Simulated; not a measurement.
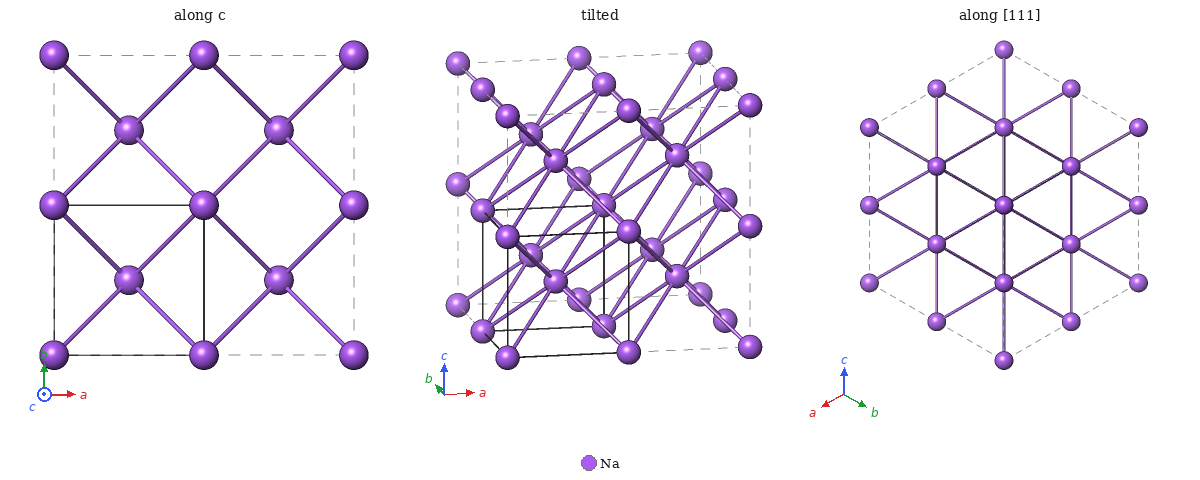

The image is a ball-and-stick drawing of a crystal, viewed along the c axis, slightly off an axis and along [111]. One conventional unit cell is drawn solid; the view covers 2×2×2 cells.

- The element is sodium.
- Space group: Im-3m (No. 229). Lattice: body-centred cubic.
- The structure type is body-centred cubic (W type).
- The cell holds two atoms.
- Na bonds to eight Na in a cubic arrangement.
- The bonds build a three-dimensional framework.

The starting point was a measured structure from the Crystallography Open Database. The cell was then strained or its atoms displaced on purpose. An electronic-structure calculation with the program was run on it.

Timing: the PBE single point behind this needed 1 s on one thread (processor not recorded). The program was a development build.
